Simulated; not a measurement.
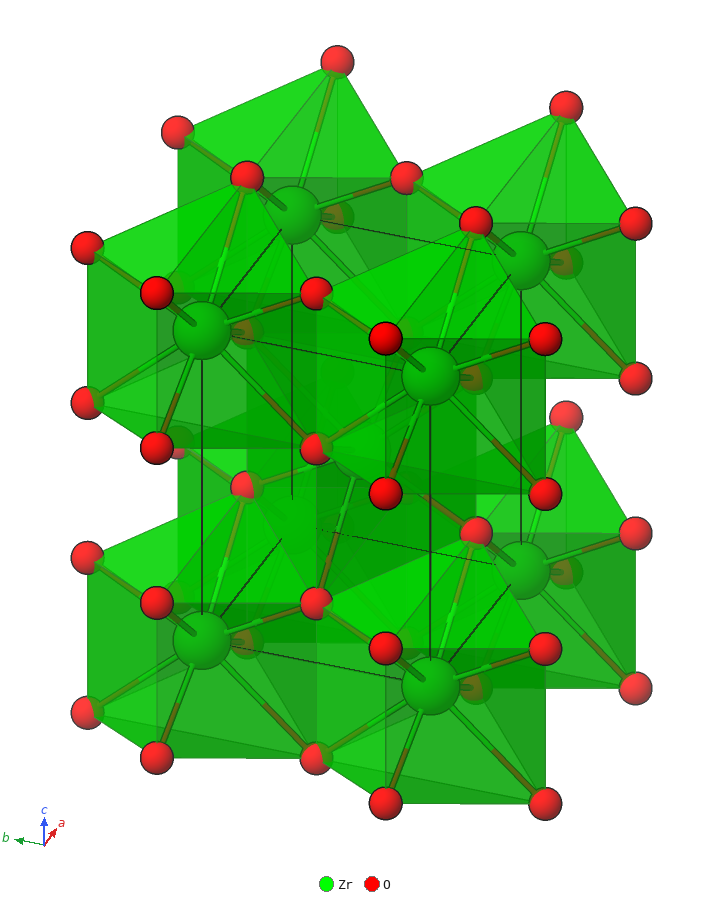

The structure above is drawn in polyhedral style and viewed from a general direction. The wireframe shows the conventional unit cell. Some neighbours outside the box are added.

ZrO₂, space group P4_2/nmc (No. 137), a = 3.62 Å, b = 3.62 Å, c = 5.28 Å, α = 90.00°, β = 90.00°, γ = 90.00°.

The calculation used an electronic-structure code, DFT PBE, scalar-relativistic, plane waves, PAW, with plane-wave cutoff 420 eV, k-point mesh 6×6×4, Gaussian smearing of 0.05 eV, no spin polarisation.

Question: Classify it as metallic or gapped, with the value.

Answer: An insulator at this level, with a gap of 4.06 eV on the k-mesh (the true edges may lie between mesh points, so the gap can be somewhat smaller).

It goes back to a structure as deposited in the Crystallography Open Database. Earlier steps of the study may have refined or changed the cell and positions. It was run through an electronic-structure code as a DFT input.

A run of the PBE phonon calculation behind this took 14 s on 2 threads of Intel Xeon Platinum 8488C (Sapphire Rapids), with a peak memory of 0.49 GiB. The host was shared, so the time is rough. The program was a development build.
